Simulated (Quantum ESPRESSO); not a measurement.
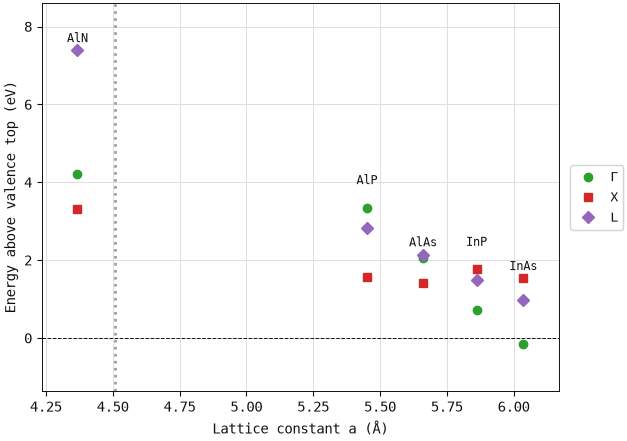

Lowest conduction level at each named k point, counted from the valence-band top at Γ, for six zincblende crystals against the lattice constant, each in its database cell. A negative value at Γ means that the s-like level, then filled, lies under the p-like triplet: the bands are inverted and there is no gap. All by Quantum ESPRESSO with PBE, without spin-orbit coupling, no moments; potentials: SSSP 1.3 efficiency PBE.

| compound | a (Å) | k mesh | Γ (eV) | X (eV) | L (eV) |
| --- | --- | --- | --- | --- | --- |
| AlN | 4.368 | 10×10×10 | 4.21 | 3.32 | 7.39 |
| AlP | 5.451 | 8×8×8 | 3.35 | 1.57 | 2.83 |
| AlAs | 5.661 | 8×8×8 | 2.07 | 1.43 | 2.14 |
| InP | 5.861 | 8×8×8 | 0.72 | 1.76 | 1.50 |
| InAs | 6.036 | 8×8×8 | −0.16 | 1.53 | 0.97 |

GaN (a = 4.507 Å, dotted line) is left out. Estimate its value at Γ.

Answer. A straight line through the other values at Γ gives 4.38 eV. The run gives 1.75 eV at Γ, 3.36 eV at X and 4.65 eV at L, so the line misses by 2.63 eV: a straight line in the lattice constant doesn't capture this level.

With the valence top at Γ, which of these have their lowest conduction level there too?

Answer. GaN and InP (direct among these points); AlN has it at X, AlP has it at X and AlAs has it at X. InAs is inverted, with no gap.

Spin-orbit coupling is left out, which matters for In and As. LDA, GGA and most meta-GGA functionals understate gaps. The usual form of AlN is wurtzite. The usual form of GaN is wurtzite. Measured InAs has a positive gap at its own volume; this functional understates it. The cells aren't all at rest for this functional, so they lie at different pressures.

Run times: 6 timed runs behind this (PBE single point; inputs of 2 atoms) took 15 to 67 s of wall time each (median 21 s), on one thread of various Arm Neoverse and Intel Xeon processors. The hosts were shared with other jobs. Quantum ESPRESSO was version 7.5.
